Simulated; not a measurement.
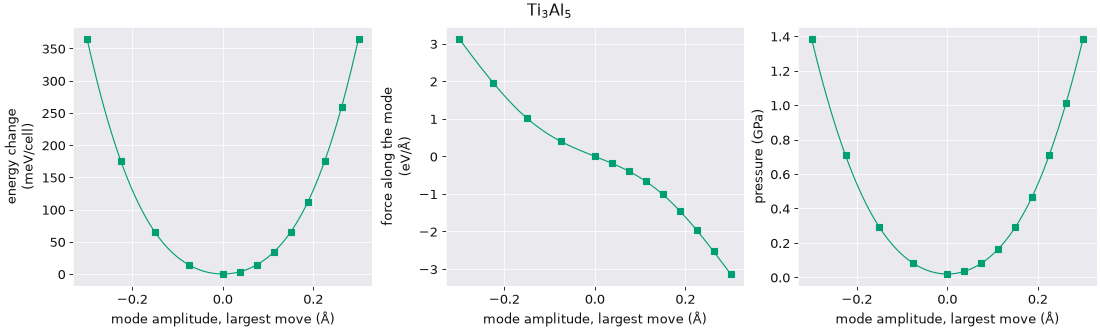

The plot gives the computed energy change, force along the mode and pressure against mode amplitude for Ti₃Al₅, space group P4/mmm (No. 123).

Starting cell:
```
CELL_PARAMETERS angstrom
3.89829 0.00000 0.00000
0.00000 3.89829 0.00000
0.00000 0.00000 8.32493
ATOMIC_POSITIONS crystal
Ti 0.00000 0.00000 0.50000
Ti 0.50000 0.50000 0.00000
Ti 0.50000 0.50000 0.50000
Al 0.00000 0.50000 0.25133
Al 0.00000 0.50000 0.74867
Al 0.50000 0.00000 0.25133
Al 0.50000 0.00000 0.74867
Al 0.00000 0.00000 0.00000
```

Displacement pattern for amplitude 1 (x, y, z for each atom, in the order of the cell):
| atom | x | y | z |
| --- | --- | --- | --- |
| Ti1 | 0.00 | 0.00 | −0.09 |
| Ti2 | 0.00 | 0.00 | −0.75 |
| Ti3 | 0.00 | 0.00 | 1.00 |
| Al4 | 0.00 | 0.00 | −0.10 |
| Al5 | 0.00 | 0.00 | −0.10 |
| Al6 | 0.00 | 0.00 | −0.10 |
| Al7 | 0.00 | 0.00 | −0.10 |
| Al8 | 0.00 | 0.00 | 0.11 |

Method: a normal mode of the cell frozen into a crystal at growing amplitude, by plane-wave density functional theory with PAW datasets, free energies less that of the undisturbed cell, pressure positive in compression; scalar-relativistic. Level: r2SCAN, no spin polarisation.

wave cutoff 500 eV; k mesh 10×10×6; occupations Gaussian; smearing width 0.15 eV; k shift (0, 0, 0) (mesh steps); start relaxed.

The points at mode amplitude −0.225, −0.075, 0.15 and 0.3 follow from computed ones by symmetry.

Does the undistorted structure sit at the bottom of the curve?

Yes: the energy rises on both sides of the starting structure, which is therefore a minimum along this path.

How does the force along the mode vary with mode amplitude?

It falls from 3.13 eV/Å at mode amplitude −0.3000 Å to −3.13 eV/Å at 0.3000 Å, and changes sign near 0.000 Å.

Read off the course of the pressure.

It goes from 1.386 GPa at mode amplitude −0.3000 Å to 1.386 GPa at 0.3000 Å, not monotonically, with a low of 0.019 GPa at 0.0000 Å.

Time and hardware: 9 of the runs behind this (r2SCAN single point; inputs of 8 atoms) needed 15 to 30 s of wall time each (median 16 s), on 2 threads of AMD EPYC 7R43 (Zen 3) or Intel Xeon 6975P-C (Granite Rapids). Launch command: `dft run input.yaml --threads 2 --pin off --max-ram 5120MiB --backend cpu --events-out ev --progress --plain --runs-dir out`. The hosts were shared with other jobs. The program was a development build.
